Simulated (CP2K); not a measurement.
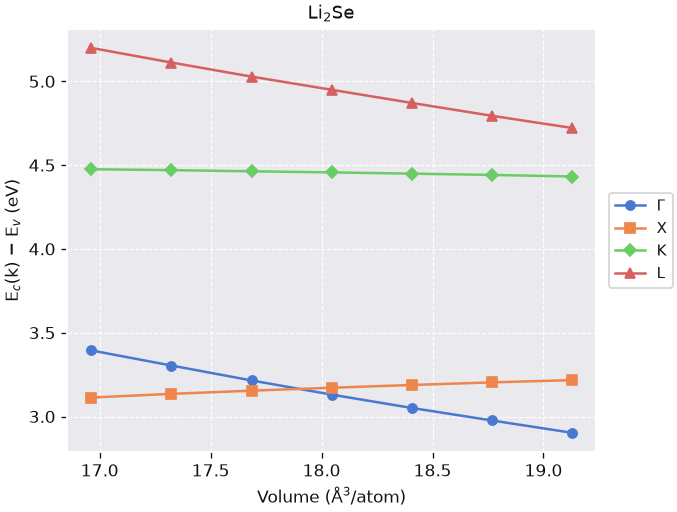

Lowest conduction level at each named k point, counted from the valence-band top at Γ.

System: antifluorite-type Li₂Se, space group Fm-3m (No. 225), 3 atoms in the primitive cell. The cell is scaled uniformly. CP2K; PBEsol, POTENTIAL_UZH Se GTH-PBE-q6, Li GTH-PBE-q3; TZVP-MOLOPT-PBE-GTH basis, no spin polarisation, no spin-orbit coupling, 8×8×8 k mesh.

> How does each level move from 16.96 Å³/atom to 19.13 Å³/atom?

Γ falls by 0.49 eV, X rises by 0.11 eV, K falls by 0.05 eV and L falls by 0.48 eV.

> What are the deformation potentials dE/d ln V?

Straight lines against ln V have slopes of −4.1 eV at Γ, +0.9 eV at X, −0.4 eV at K and −4.0 eV at L.

> Does the lowest of these conduction levels change place?

Going by straight lines between the points, the lowest is the one at X up to about 17.89 Å³/atom and the one at Γ beyond. With the valence top at Γ, the lowest of these transitions turns from indirect to direct near 17.89 Å³/atom.

The values:
| volume | Γ (eV) | X (eV) | K (eV) | L (eV) |
| --- | --- | --- | --- | --- |
| 16.96 Å³/atom | 3.39 | 3.11 | 4.48 | 5.20 |
| 17.32 Å³/atom | 3.30 | 3.14 | 4.47 | 5.11 |
| 17.68 Å³/atom | 3.22 | 3.15 | 4.46 | 5.03 |
| 18.05 Å³/atom | 3.13 | 3.17 | 4.46 | 4.95 |
| 18.41 Å³/atom | 3.05 | 3.19 | 4.45 | 4.87 |
| 18.77 Å³/atom | 2.98 | 3.20 | 4.44 | 4.79 |
| 19.13 Å³/atom | 2.90 | 3.22 | 4.43 | 4.72 |

The potentials were made for another functional. The basis of atomic orbitals isn't converged, which shifts gaps and empty levels. Spin-orbit coupling is left out, which matters for Se. LDA, GGA and most meta-GGA functionals understate gaps.

Cost: 7 timed runs behind this (PBEsol single point; inputs of 3 atoms) took 20 to 25 s of wall time each (median 22 s), on one thread of Arm Neoverse V1. Launch command: `OMP_NUM_THREADS=1 cp2k.psmp -i li2se_eos.inp -o li2se_eos.out`. The hosts were shared with other jobs, which can slow a run.
